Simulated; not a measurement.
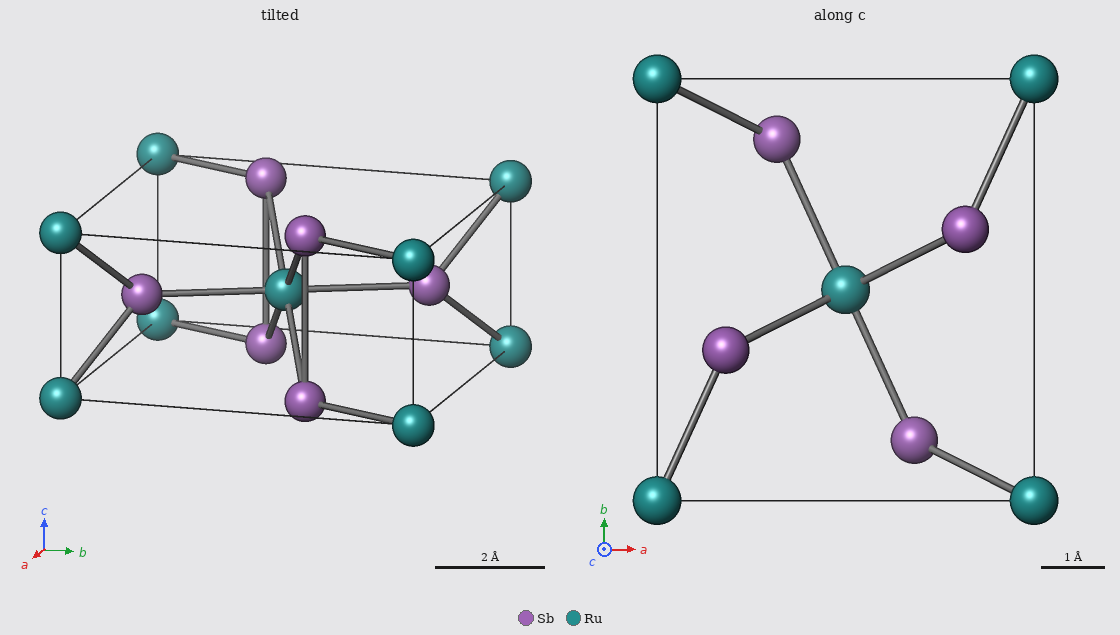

This ball-and-stick model is shown slightly off an axis and along the c axis. The parallelepiped is the conventional unit cell.

Cell constants: a = 6.08 Å, b = 6.80 Å, c = 3.15 Å, α = 90.00°, β = 90.00°, γ = 90.00°.

A stick is drawn for Ru–Sb up to 3.36 Å, Sb–Sb up to 3.22 Å (cut-off distances).

### Read off the composition.

Sb₂Ru. The cell holds 4 Sb, 2 Ru, counting shared atoms by their share.

### Give the space group.

Pnnm (No. 58), with Sb on 4g and Ru on 2a.

### How is Ru coordinated?

Six Sb in a distorted octahedral arrangement at about 2.7 Å. Some metal-metal contacts may not be counted.

### Is the bonded network molecular, chain-like, layered or three-dimensional?

The bonds build a three-dimensional framework.

The structure was taken from a structure as deposited in the Crystallography Open Database. Later steps of the study changed the cell or its atoms. An electronic-structure calculation with the program was run on it.

At this level of theory the run's own cell isn't at rest (stretched, at -4 GPa), so its distances can differ from those at equilibrium, the more so the softer the solid.

Run time: the run behind this (6 atoms in its input) took 2 min of wall time on one thread of Arm Neoverse V1, with a peak memory of 0.75 GiB. The command was `dft run input.yaml --threads 1 --pin off --max-ram 2560MiB --backend cpu --events-out ev --progress --plain --runs-dir out`. The host was shared, and the program was a development build.
